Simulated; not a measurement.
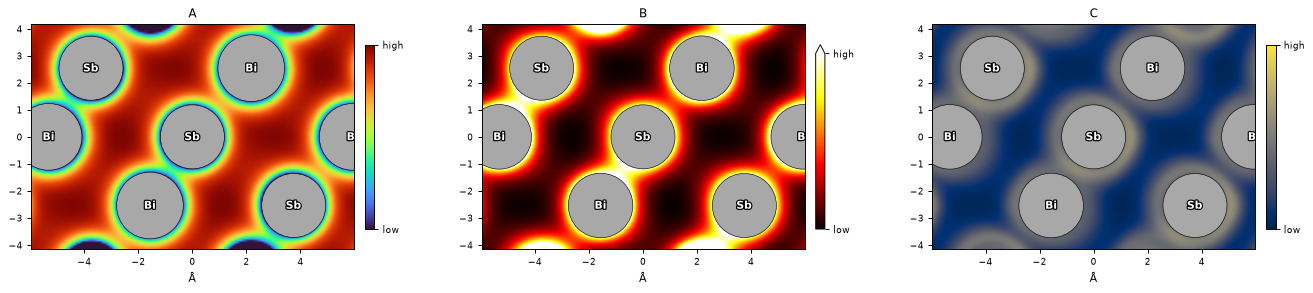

BiSb: 3 fields on the (110) plane of the conventional cell, with unlabelled colour scales. Grey discs cover the atomic cores.

Space group R3m; a cell that goes back to a database of computed crystals (as listed there, or changed since), not necessarily the ambient phase.

Computed with DFT LDA, scalar-relativistic, plane waves, PAW.

```yaml
crystal:
  lattice:
    - [-2.19982, 3.81020, 0.00000]
    - [4.39964, 0.00000, 0.00000]
    - [0.00000, 0.00000, -11.25251]
  atoms:
    - { symbol: Sb, position: [0.33333, 0.66667, 0.90314] }
    - { symbol: Sb, position: [0.66667, 0.33333, 0.56981] }
    - { symbol: Sb, position: [0.00000, 0.00000, 0.23647] }
    - { symbol: Bi, position: [0.00000, 0.00000, 0.76353] }
    - { symbol: Bi, position: [0.33333, 0.66667, 0.43019] }
    - { symbol: Bi, position: [0.66667, 0.33333, 0.09686] }
```

Question: Which field does each panel show? The fields are: electron localisation function, electrostatic potential energy of an electron and valence pseudo-density.

Answer: Panel A: electrostatic potential energy of an electron (low next to the atoms, rising into the space between them). Panel B: valence pseudo-density. Panel C: electron localisation function. From the grid: Bi–Sb (2.99 Å): the density is about 0.31 e/Å³ at the midpoint; the ELF reaches about 0.60 near the midpoint.

Time and hardware: the LDA single point behind this (2 atoms in its input) took 18 s (wall time) on one thread of Arm Neoverse V1, with a peak memory of 0.39 GiB. The command was `dft run input.yaml --threads 1 --pin off --max-ram 2048MiB --backend cpu --events-out ev --progress --plain --runs-dir out`. The host was shared with other jobs. The program was a development build.
